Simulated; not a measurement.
Consider CeCo₂Si₂.

```xyz
10
Lattice="3.9995 0.0000 0.0000 0.0000 3.9995 0.0000 0.0000 0.0000 9.8776" Properties=species:S:1:pos:R:3 pbc="T T T"
Si    0.0000    0.0000    3.7239
Si    1.9998    1.9998    8.6627
Si    0.0000    0.0000    6.1537
Si    1.9998    1.9998    1.2149
Ce    0.0000    0.0000    0.0000
Ce    1.9998    1.9998    4.9388
Co    0.0000    1.9998    2.4694
Co    1.9998    0.0000    7.4082
Co    1.9998    0.0000    2.4694
Co    0.0000    1.9998    7.4082
```

Space group I4/mmm; not relaxed (largest force 1.0 eV/Å); computed pressure about −7 GPa in this cell; computed without spin polarisation; no Hubbard U on the f states and no spin–orbit coupling.

Level of theory: DFT, PAW plane waves, PBE.

Predict the electron localisation function between the atoms.

Co–Si (2.36 Å): the ELF peaks at about 0.70 in the valence shell of Si, 0.9 Å from its nucleus, and is about 0.45 at the midpoint.
Si–Si (2.43 Å): the ELF peaks at about 0.85 between the atoms.
Ce–Co (3.18 Å): the ELF is about 0.15 at the midpoint (no shared electron pair shows on this line).

How much charge does the calculation move between the atoms?

Electrons move from Ce towards Si and Co. Bader charges: Si −0.32, Ce +1.42 and Co −0.39 e.

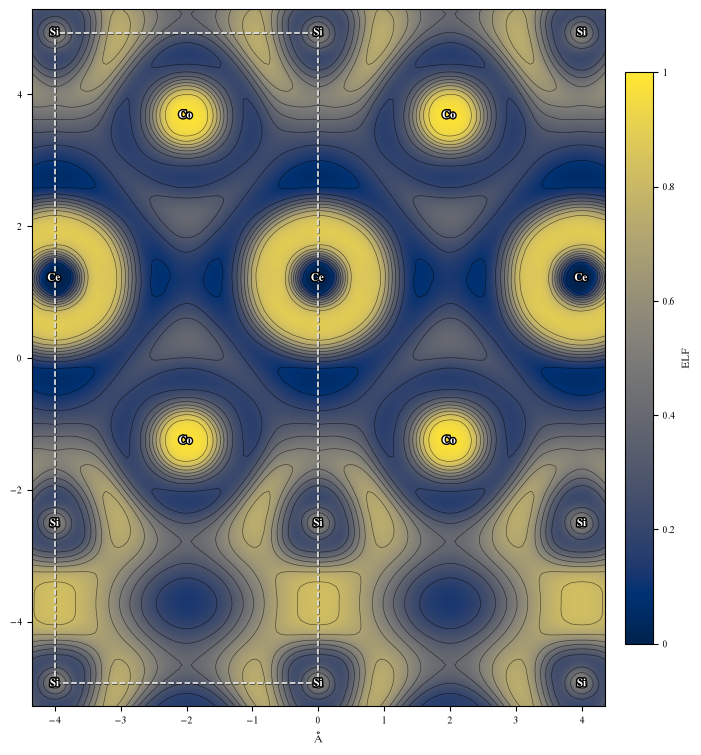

Computed electron localisation function on the (100) plane of the conventional cell. 

Time and hardware: the run behind this (5 atoms in its input) took 82 s of wall time on one thread (processor not recorded). The program was a development build.
